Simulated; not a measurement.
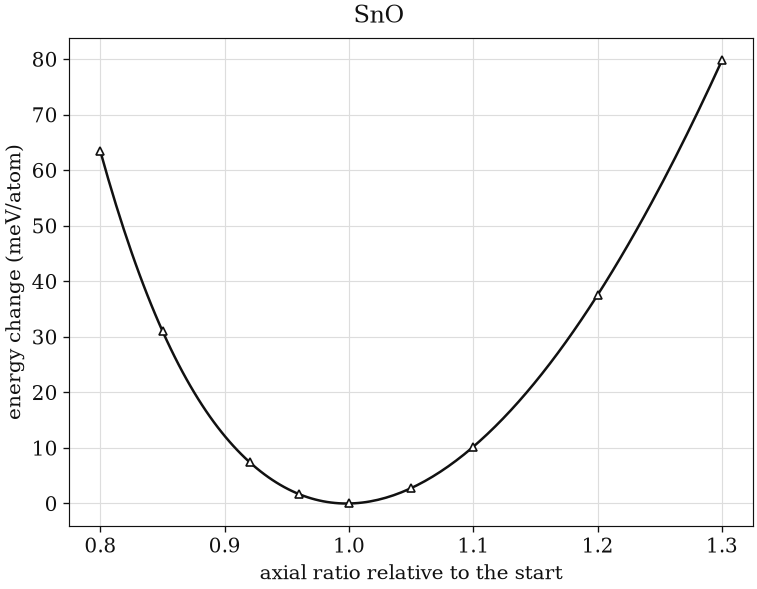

Plotted: energy change against relative axial ratio for SnO, space group Pmn2_1 (No. 31).

Structure:
```yaml
crystal:
  lattice:
    - [3.31561, 0.00000, 0.00000]
    - [0.00000, 5.70499, 0.00000]
    - [0.00000, 0.00000, 3.89416]
  atoms:
    - { symbol: Sn, position: [0.00000, 0.23379, 0.52617] }
    - { symbol: Sn, position: [0.50000, 0.76621, 0.02617] }
    - { symbol: O, position: [0.00000, 0.88536, 0.72383] }
    - { symbol: O, position: [0.50000, 0.11464, 0.22383] }
```

Computed with an electronic-structure code: deformation of a crystal at fixed volume, lengths along the axis scaled against those across it, fractional coordinates fixed, by plane-wave density functional theory with PAW datasets, free energies less that of the undisturbed cell, pressure positive in compression; scalar-relativistic. Level: PBEsol, no spin polarisation.

wave cutoff 420 eV; k mesh 10×6×8; occupations Gaussian; smearing width 0.05 eV; k shift (0, 0, 0) (mesh steps); start relaxed; path axial; axis direction (0, 0, 1) (Cartesian unit vector).

From this curve and the settings, what does the calculation give for the pressure and gap on the k mesh at the same points?

The pressure rises from −4.481 GPa at relative axial ratio 0.80 to 3.291 GPa at 1.30, and changes sign near 1.00. The gap on the k mesh stays open and runs from 0.990 eV at relative axial ratio 0.80 to 0.809 eV at 1.30, with its largest value, 1.279 eV, at 0.96.

```tsv
axial ratio relative to the start	pressure (GPa)	gap on the k mesh (eV)
0.80	-4.481	0.990
0.85	-3.190	1.080
0.92	-1.549	1.244
0.96	-0.735	1.279
1.00	-0.009	1.233
1.05	0.783	1.202
1.10	1.462	1.156
1.20	2.536	1.024
1.30	3.291	0.809
```

Caveats: the atomic fractions, and in a volume scan the shape, are frozen while scaling, which makes layered, chain and framework solids too stiff.

Run times: 9 of the runs behind this (PBEsol single point; inputs of 4 atoms) needed 13 to 15 s of wall time each (median 13 s), on one thread (processor not recorded). The program was a development build.
